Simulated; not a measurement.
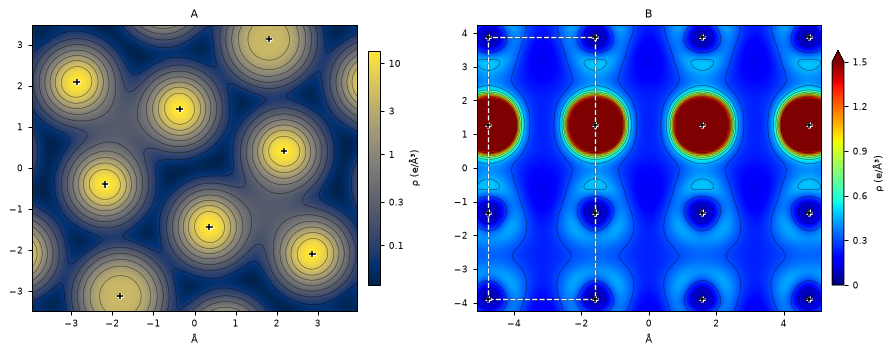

The valence charge density (pseudo) of 2 systems, each on a plane through atoms (crosses mark nuclei in the plane).

These are results of DFT LDA, scalar-relativistic, plane waves, PAW, not measurements.

System 1: KBrF$_{6}$, the (001) plane of the conventional cell. Space group R-3.

```
CELL_PARAMETERS angstrom
7.22659 0.00000 0.00000
-3.61329 6.25841 0.00000
0.00000 0.00000 7.04627
ATOMIC_POSITIONS crystal
Br 0.00000 0.00000 0.00000
Br 0.66667 0.33333 0.33333
Br 0.33333 0.66667 0.66667
K 0.33333 0.66667 0.16667
K 0.00000 0.00000 0.50000
K 0.66667 0.33333 0.83333
F 0.16799 0.23140 0.15859
F 0.83466 0.56473 0.49192
F 0.50133 0.89806 0.82526
F 0.49867 0.10194 0.17474
F 0.16534 0.43527 0.50808
F 0.83201 0.76860 0.84141
F 0.76860 0.93660 0.15859
F 0.43527 0.26993 0.49192
F 0.10194 0.60326 0.82526
F 0.89806 0.39674 0.17474
F 0.56473 0.73007 0.50808
F 0.23140 0.06340 0.84141
F 0.06340 0.83201 0.15859
F 0.73007 0.16534 0.49192
F 0.39674 0.49867 0.82526
F 0.60326 0.50133 0.17474
F 0.26993 0.83466 0.50808
F 0.93660 0.16799 0.84141
```

System 2: Si$_{2}$Mo, the (010) plane of the conventional cell. Space group I4/mmm; computed without spin polarisation.

```
Si Mo
1.0
     3.17423    0.00000    0.00000
     0.00000    3.17423    0.00000
     0.00000    0.00000    7.77805
Si Mo
4 2
Direct
  0.00000 0.00000 0.33525
  0.50000 0.50000 0.83525
  0.00000 0.00000 0.66475
  0.50000 0.50000 0.16475
  0.00000 0.00000 0.00000
  0.50000 0.50000 0.50000
```

Match each panel to its system.

Answer. Panel A is system 1, KBrF$_{6}$: the plane holds K and F. K–F (2.75 Å): the density is about 0.09 e/Å³ at the midpoint. Panel B is system 2, Si$_{2}$Mo: the plane holds Si and Mo. Si–Si (2.56 Å): ρ is about 0.34 e/Å³ halfway.

Of two timed runs behind this (LDA cell relaxation; inputs of 3 to 8 atoms), the shorter took 60 s of wall time and the longer 2.9 min, on 1 to 4 threads of Arm Neoverse N1 or Arm Neoverse V2. Launch command of the longer: `dft run input.yaml --threads 1 --pin off --max-ram 2560MiB --backend cpu --events-out ev --progress --plain --runs-dir out`. The hosts were shared, so the times are rough. The program was a development build.
